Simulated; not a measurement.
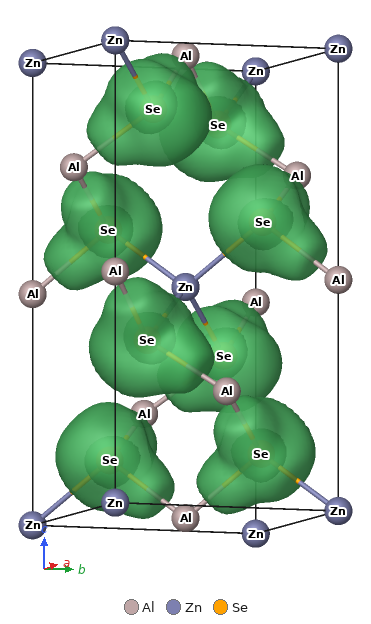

Figure. Al2ZnSe4. Isosurface of the electron localisation function at 0.7 (green), seen at an oblique angle. Core shells and regions of very low density are left out. Sticks mark near contacts.

Space group I-4.

Method: DFT PBE, scalar-relativistic, plane waves, PAW.

In a PAW calculation such maps are meaningful between the atoms, not at the nuclei.

Question: Describe the localisation domains.

Answer: At this value the surface marks out eight regions on Se in which the atom's valence shell and bonds are merged, counted in one cell of 14 atoms. Any copies at cell faces, edges or corners count once. Along the contacts the grid gives the following. Al–Se (2.42 Å): the ELF peaks at about 0.90 between the atoms (a shared but strongly polarised pair). Zn–Se (2.50 Å): the ELF is about 0.60 at the midpoint.

The PBE cell relaxation behind this (7 atoms in its input) took 2.9 min of wall time on 2 threads of Arm Neoverse V2, with a peak memory of 0.79 GiB. The host was shared, so the time is rough. The program was a development build.
